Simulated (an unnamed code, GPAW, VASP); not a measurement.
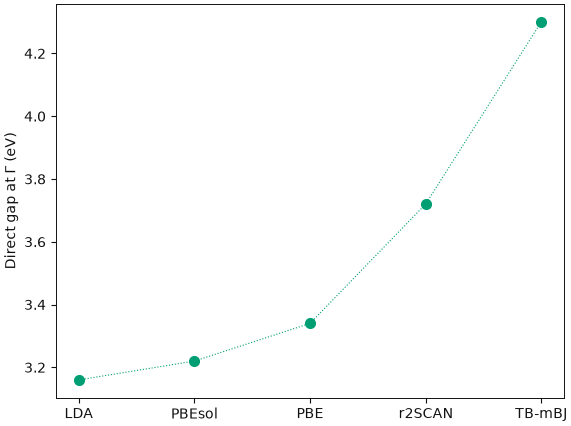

Direct gap at Γ, by several methods on one cell of SiS$_{2}$, space group I-42d (No. 122), 6 atoms in the primitive cell; a = 5.559 Å, c = 8.674 Å (tetragonal axes). All runs are without spin-orbit coupling and carry no moments. The smallest gap is indirect or lies off these points.

> How do the methods rank at Γ?

From low to high: LDA 3.16, PBEsol 3.22, PBE 3.34, r2SCAN 3.72, TB-mBJ 4.30 eV.

```csv
method,program,Γ (eV)
LDA,unnamed-code LAPW,3.16
PBEsol,unnamed-code LAPW,3.22
PBE,GPAW,3.34
r2SCAN,VASP,3.72
TB-mBJ,GPAW,4.30
```

Settings. LDA: all-electron LAPW, 7×7×7 k mesh, Fermi-Dirac smearing of 0.05 eV (unnamed code). PBEsol: all-electron LAPW, 7×7×7 k mesh, Fermi-Dirac smearing of 0.05 eV (unnamed code). PBE: GPAW PAW data sets (gpaw-data 1.2.1), 7×7×7 k mesh, 600 eV cutoff, Fermi-Dirac smearing of 0.05 eV (GPAW). r2SCAN: VASP PAW PBE potentials, release 64 (S, Si), 6×6×6 k mesh, 900 eV cutoff, Gaussian smearing of 0.02 eV (VASP). TB-mBJ: GPAW PAW data sets for LDA (gpaw-data 1.2.1), 6×6×6 k mesh, 600 eV cutoff, Fermi-Dirac smearing of 0.05 eV (GPAW 26.7.0).

The runs come from different programs and meshes, which adds differences of its own. The cell comes from a database of computed structures, and whether it is the stable form of this composition wasn't checked. LDA, GGA and most meta-GGA functionals understate gaps. r2SCAN and TB-mBJ: the PAW data sets were made with another functional. TB-mBJ: this is a model potential built to give gaps, with no total energy. Over all k points computed the smallest gap is 3.01 eV in LDA, 3.07 eV in PBEsol, 3.23 eV in PBE (mesh alone), 3.57 eV in r2SCAN (mesh alone) and 4.07 eV in TB-mBJ (mesh alone), and a mesh with an odd division can miss a smaller one.

Wall-clock times with 6 atoms in the input: LDA band structure in the unnamed code, 49 s on 4 threads; PBEsol band structure in the unnamed code, 54 s on 4 threads. The hosts were shared with other jobs. The unnamed code was a development build.
